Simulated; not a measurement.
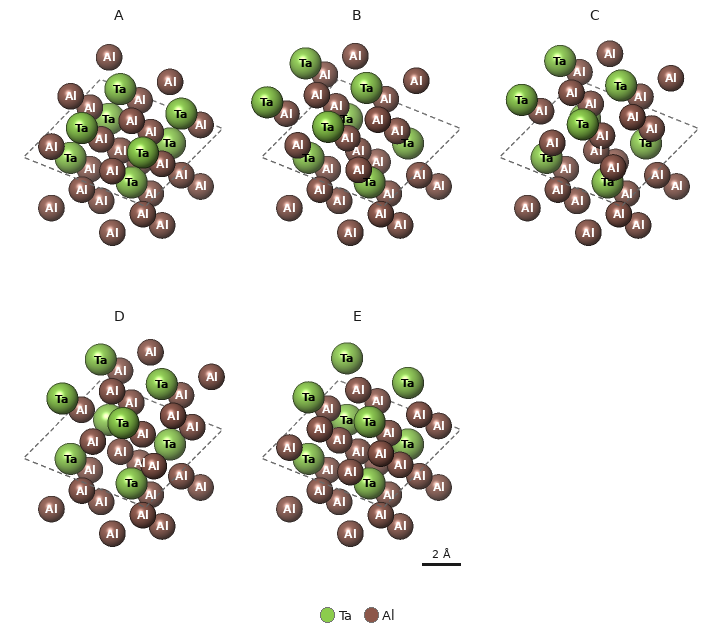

Frames of a one-coordinate scan of solid TaAl₃ (I4/mmm). The picture is a spheres-only view of the layers on both sides of the dashed plane, seen obliquely from above.

Method: DFT PBE, scalar-relativistic, plane waves, PAW. Settings: plane-wave cutoff 420 eV; k-point mesh 12 × 12 × 3; occupations gaussian; smearing width 0.15 eV; no spin polarisation. Energies (free energies at the smearing named) are counted from the relaxed crystal.

Q: What is being scanned?

A: The crystal above a cut along the (0 0 1) plane of the conventional cell (between a plane of Al/Ta below and one of Al above, 2.14 Å apart) is slid rigidly by fractions of an in-plane lattice vector 5.46 Å long (a generalised stacking fault). In the frames the slip is 0.00 (A), 0.083 (B), 0.25 (C), 0.417 (D), 0.50 (E). One cut stands in each cell, which starts 17.1 Å high; nothing is relaxed, and the dashed outline marks the cut. Their energies are 0 mJ/m², 411 mJ/m², 2090 mJ/m², 1109 mJ/m², 745 mJ/m².

Time and hardware: 7 of the runs behind this (PBE single point; inputs of 16 atoms) needed 35 s to 2.3 min of wall time each (median 83 s), on 2 threads of Arm Neoverse V1. The hosts were shared with other jobs. The program was a development build.
